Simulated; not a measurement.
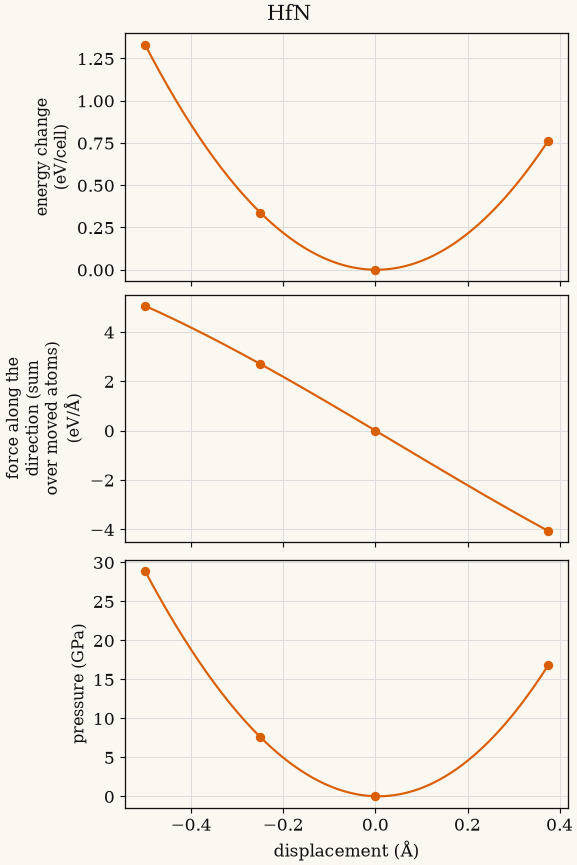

The figure shows the energy change, force along the direction (sum over moved atoms) and pressure against displacement for HfN, space group Fm-3m (No. 225).

Cell as given: a = 3.216 Å, b = 3.216 Å, c = 3.216 Å, α = 60.00°, β = 60.00°, γ = 60.00°; 2 atoms.

How it was computed, with an electronic-structure code: all atoms of one element of a crystal moved along a line, all else fixed, by plane-wave density functional theory with PAW datasets, free energies less that of the undisturbed cell, pressure positive in compression; scalar-relativistic. Level: PBE, no spin polarisation.

- wave cutoff: 420 eV
- k mesh: 22×22×22
- occupations: Gaussian
- smearing width: 0.15 eV
- k shift: (0, 0, 0) (mesh steps)
- start: relaxed
- moved element: Hf
- direction: (0.7071, 0.7071, 0) (Cartesian unit vector)

The numbers behind the figure:

| displacement (Å) | energy change (eV/cell) | force along the direction (sum over moved atoms) (eV/Å) | pressure (GPa) |
| --- | --- | --- | --- |
| −0.500 | 1.33 | 5.05 | 28.9 |
| −0.250 | 0.34 | 2.70 | 7.6 |
| 0.000 | 0.00 | 0.00 | 0.0 |
| 0.375 | 0.76 | −4.06 | 16.8 |

Keep in mind: no spin polarisation, a magnetic state may lie lower.

Timing: 4 of the runs behind this (PBE single point; inputs of 2 atoms) took 12 to 83 s of wall time each, on one thread of Arm Neoverse V1. Launch command: `dft run input.yaml --threads 1 --pin off --max-ram 2560MiB --backend cpu --events-out ev --progress --plain --runs-dir out`. The hosts were shared, and the program was a development build.
